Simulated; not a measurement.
```
CELL_PARAMETERS angstrom
4.10387 0.00000 0.00000
0.00000 4.10387 0.00000
0.00000 0.00000 8.80012
ATOMIC_POSITIONS crystal
Zr 0.50000 0.00000 0.26431
Zr 0.00000 0.50000 0.73569
Sn 0.00000 0.00000 0.00000
Sn 0.50000 0.50000 0.00000
Te 0.50000 0.00000 0.61896
Te 0.00000 0.50000 0.38104
```

Space group P4/nmm; a cell that goes back to a database of computed crystals (as listed there, or changed since), not necessarily the ambient phase.

Computed with DFT PBE, scalar-relativistic, plane waves, PAW.

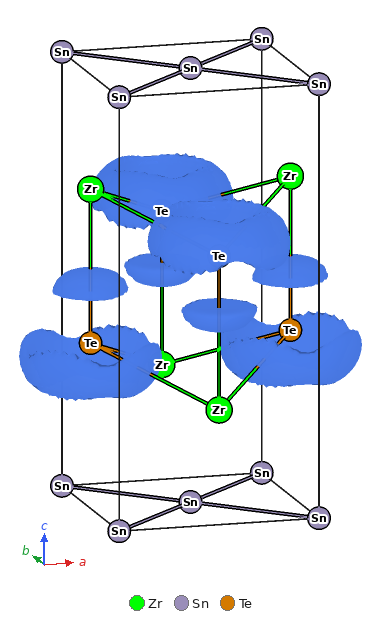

ZrSnTe. Isosurface of the electron localisation function at 0.65 (blue), seen slightly off an axis. Only the valence region is drawn (cores and ρ < 0.01 e/Å³ removed). Sticks mark near contacts.

**Where are the electrons localised?**

The surface consists of two lobes of the valence shell of Te pointing towards Zr (polar bonds) and two regions wrapped around Te (the valence shell of each), counted in one cell of 6 atoms. Regions shared between cells count once. Along the contacts the grid gives the following. Sn–Sn (2.90 Å): the ELF is about 0.45 at the midpoint. Zr–Te (3.08 Å): the ELF peaks at about 0.70 in the valence shell of Te, 1.3 Å from its nucleus, and is about 0.50 at the midpoint.

**Metal or insulator at this level of theory?**

It is metallic or semimetallic at this level of theory: no gap opens.

Time and hardware: the PBE cell relaxation behind this (6 atoms in its input) needed 2.7 min on 2 threads (processor not recorded). Launch command: `dft run input.yaml --threads 2 --pin off --max-ram 5120MiB --backend cpu --events-out ev --progress --plain --runs-dir out`. The program was a development build.
